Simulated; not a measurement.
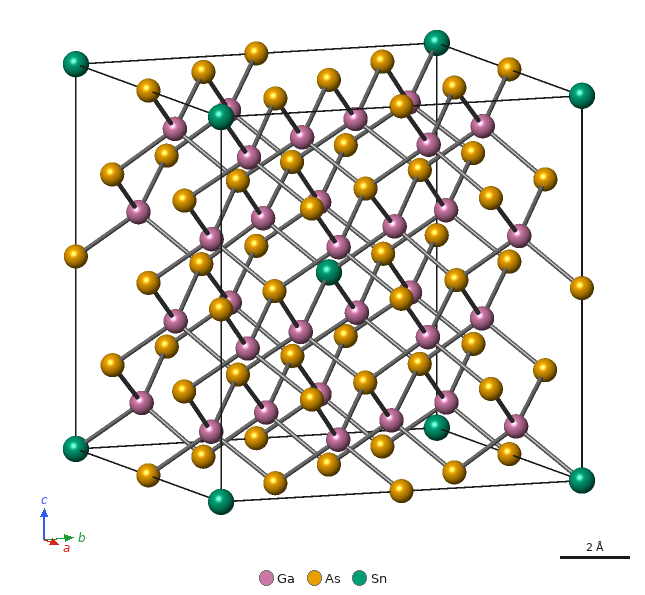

The crystal in a ball-and-stick representation, seen slightly off an axis. Lines trace the edges of the drawn cell (a repeat of the simulation cell).

The lattice constants are a = 11.316 Å, b = 11.316 Å, c = 11.316 Å, α = 90.00°, β = 90.00°, γ = 90.00°.

The composition is Ga₁₆SnAs₁₅.

> Which atoms are bonded to As?

Four Ga in a tetrahedral arrangement at about 2.4 Å.

> Describe the environment of the Sn atoms.

Each Sn has four Ga in a tetrahedral arrangement at about 2.5 Å.

> Describe the bonded network.

The bonds build a three-dimensional framework.

Its origin is a structure listed in the Materials Project, repeated into a supercell with a point defect put in. The atoms were relaxed in a fixed cell with DFT PBEsol, scalar-relativistic, plane waves, PAW.

Cost: the PBEsol relaxation behind this (32 atoms in its input) needed 26 min of wall time on 4 threads of Intel Xeon at 2.1 GHz (Emerald Rapids), with a peak memory of 6.1 GiB. The host was shared with other jobs. The program was a development build.
